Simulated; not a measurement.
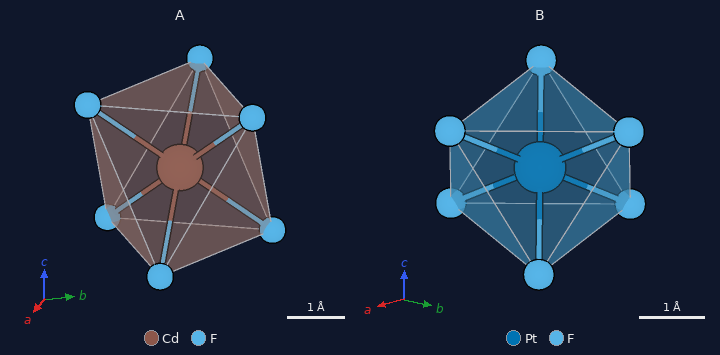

Coordination polyhedra in CdPtF6 (R-3). Shape measures S are computed against regular polyhedra or, for capped shapes, the nearer of the equal-edge and equal-bond forms. Source: a calculation's input that goes back to an entry of the Crystallography Open Database (an earlier step may have relaxed or displaced it).

Name each polyhedron.

Answer. A. CdF6: a slightly distorted octahedron (coordination number 6, S = 0.49; next best trigonal prism, S = 15.1); mean bond 2.21 Å.
B. PtF6: a slightly distorted octahedron (coordination number 6, S = 0.15; next best trigonal prism, S = 16.5); mean bond 1.91 Å.

The PBE single point behind this (16 atoms in its input) took 2.5 s of wall time on 4 threads (processor not recorded). The program was a development build.
